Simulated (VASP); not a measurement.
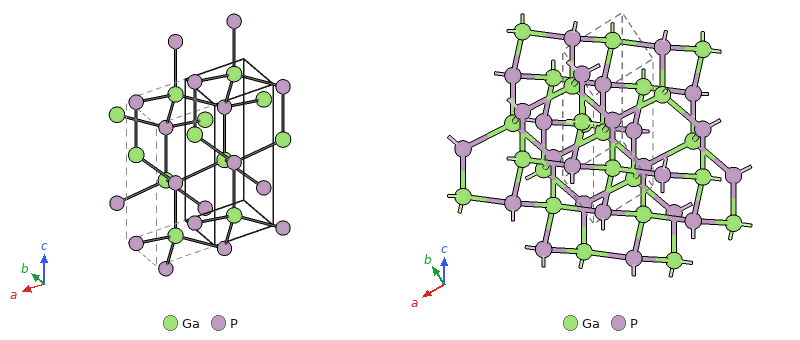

Left: the structure. Right: its underlying net. Nodes are coloured by element. Short stubs are edges that leave the cut-out.

GaP (space group P6_3mc, No. 186): the geometry relaxed with VASP Kohn-Sham DFT of a periodic cell, PW91, VASP PAW PBE potentials, recommended (VASP).

Bonds are taken as Ga–P below 2.7 Å; no other contact counts. Simplification: prune 0- and 1-connected atoms, fold 2-connected ones into links.

The result is a uninodal 4-connected, three-periodic net: Ga and P are 4-connected nodes. It is the lon net, known from lonsdaleite, wurtzite and tridymite. It is a single net, without interpenetration.

```tsv
node	links	point symbol	coordination sequence
Ga and P	4	6^6	4 12 25 44
```

Run time: the PW91 cell relaxation behind this (4 atoms in its input) took 2.1 min on one MPI rank of Intel Xeon Platinum 8488C (Sapphire Rapids). Launch command: `mpirun -np 1 vasp_std > vasp.out`. The host was shared with other jobs.
